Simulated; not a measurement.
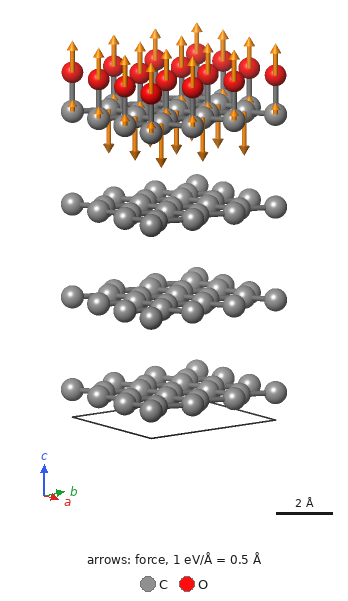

Starting geometry of a slab of composition C$_{8}$O (cut from the P6_3/mmc phase) with the computed forces as orange arrows. A ball-and-stick model of the 3 × 3 repeat of the cell, outlined in the plane, without the vacuum, seen slightly off an axis.

Case: O put at a top C site. The slab is the (0 0 1) face of C with O on it. 4 atoms are held fixed.

Computed with DFT PBE+D3(BJ), scalar-relativistic, plane waves, PAW. (plane-wave cutoff 420 eV; k-point mesh 12 × 12 × 1; occupations gaussian; smearing width 0.1 eV; no spin polarisation; dipole correction; atoms relaxed in a fixed cell; force threshold 0.03 eV/Å; at most 70 steps)

Q: Is this structure relaxed? If not, where do the atoms go?

A: It isn't relaxed: the largest force vector, on a C atom, is 3.21 eV/Å. The final displacements follow the starting forces only in part (cosine between the two patterns 0.82). Over 8 accepted moves (10 points after the start) the energy falls by 0.515 eV per cell of the calculation. Largest force component: 3.2 eV/Å at the start, 0.0057 eV/Å at the end. The line search rejected the trial step at point 4 of the run, counted from 0. 1 step only repeated the SCF at the same geometry. A C atom moves most: 0.22 Å along the normal (+c). By element the largest moves are C 0.22 Å, O 0.18 Å. The cell doesn't change. Among the contacts that change: C–C 1.423 → 1.467 Å, C–O 1.420 → 1.384 Å. Among the angles between lasting bonds that change: C–C–O 90.0° → 104.0°, C–C–C 120.0° → 114.3°. Cost: 60 s on 2 threads of Arm Neoverse V2 (shared host), peak memory 0.4 GiB.

Limits of the set-up: the periodic images lie only 2.5 Å apart, so the values are limited by the cell's size.
